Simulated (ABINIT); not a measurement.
Hubbard response calculation, with input and output: NiSi$_{2}$ (part 4 of 4)

The same run, continued: NiSi$_{2}$ (Fm-3m, 3 atoms in the cell); Kohn-Sham DFT of a periodic cell, PBEsol, DFT+U, JTH PAW PBE v2.0, spin-polarised (ABINIT 10.8.3); cutoff 1115.67 eV, 2×2×2 k-mesh, fermi-dirac of 0.05 eV, collinear spins. The structure derives from an entry of the Crystallography Open Database. The settings are looser than a standard set-up, so the numbers are not reference values.

Geometry of the input (Å; fractional positions):
```
0.0000  2.6962  2.6962
2.6962  0.0000  2.6962
2.6962  2.6962  0.0000
Ni 0.0000  0.0000  0.0000
Si 0.7500  0.7500  0.7500
Si 0.2500  0.2500  0.2500
```

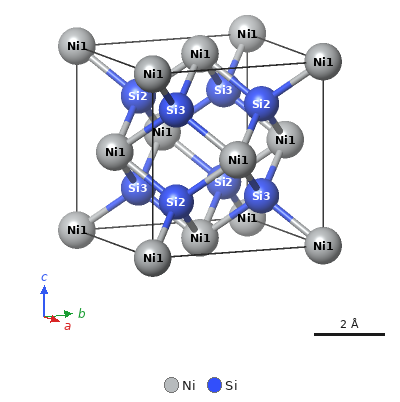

The structure (ball-and-stick view of the cell 4 times as large as that of the calculation, set on its symmetry axes, seen slightly off an axis; atoms are numbered from 1 in the order of the input). An atom can appear more than once, as a periodic image.

### Results in brief

| quantity | value |
| --- | --- |
| outcome | converged |
| space group (tolerance 0.01 Å) | Fm-3m (225) |
| electrons treated | 26 |
| free energy | −4859.9375 eV |
| Fermi energy | 10.112 eV |
| gap on the k-point mesh | none (metallic) |
| net moment of the cell | 0.00 μB |
| pressure | 2.61 GPa |
| largest force (length of the vector) | under 0.001 eV/Å |
| hardware | 1 thread of Intel Xeon @ 2.90GHz (Ice Lake), 192 GiB of memory available, shared host |
| wall time | 3.8 min |
| peak memory | 0.19 GiB |

### Remarks

Settings noted for this run: diemix set to 0.9; k set to [2, 2, 2] (from [4, 4, 4]). The settings depart from the standard set-up of this series, which can bear on the numbers. Points of doubt noted for this run: cell small for linear response; moments collapsed.
